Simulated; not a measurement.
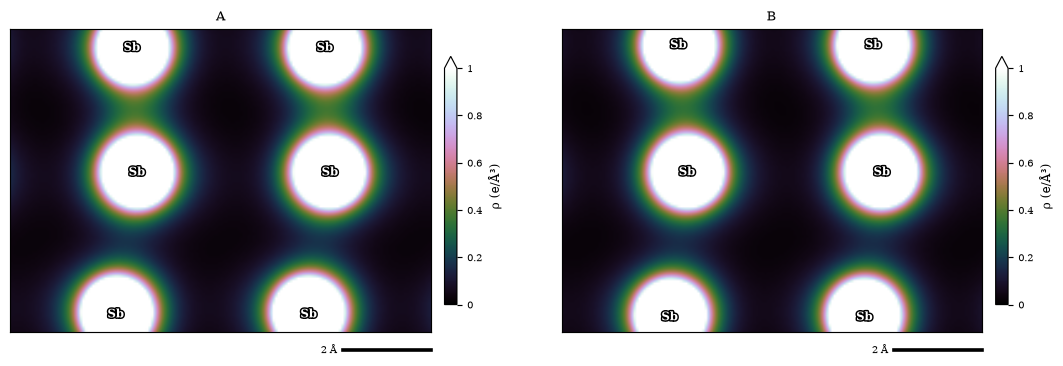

Sb. The valence pseudo-density of two cells that differ in size and shape, on the (101̄) plane of each (indices in the axes of the calculation cell), at one length scale and on one colour scale: B has 30.4 Å³ an atom and A 28.7.

Space group R-3m.

The calculation used DFT PBE, scalar-relativistic, plane waves, PAW.

In a PAW calculation such maps are meaningful between the atoms, not at the nuclei.

The larger cell:

```yaml
crystal:
  lattice:
    - [2.18286, 1.26027, 3.68784]
    - [-2.18286, 1.26027, 3.68784]
    - [0.00000, -2.52055, 3.68784]
  atoms:
    - { symbol: Sb, position: [0.23364, 0.23364, 0.23364] }
    - { symbol: Sb, position: [0.76636, 0.76636, 0.76636] }
```

The smaller cell: a = 4.425 Å, b = 4.425 Å, c = 4.425 Å, α = 57.20°, β = 57.20°, γ = 57.20°.

Question: What does the compression do to the bonding and the properties?

Answer: From the larger cell to the smaller, the shortest Sb–Sb contact goes from 2.92 to 2.86 Å, and the density at its midpoint from 0.34 to 0.37 e/Å³; the pressure goes from 2.0 to 6 GPa.

Time and hardware: two timed runs behind this (PBE single point; inputs of 2 atoms) took 14 s of wall time each, on one thread of Arm Neoverse V2. Launch command: `dft run input.yaml --threads 1 --pin off --max-ram 2560MiB --backend cpu --events-out ev --progress --plain --runs-dir out`. The hosts were shared, and the program was a development build.
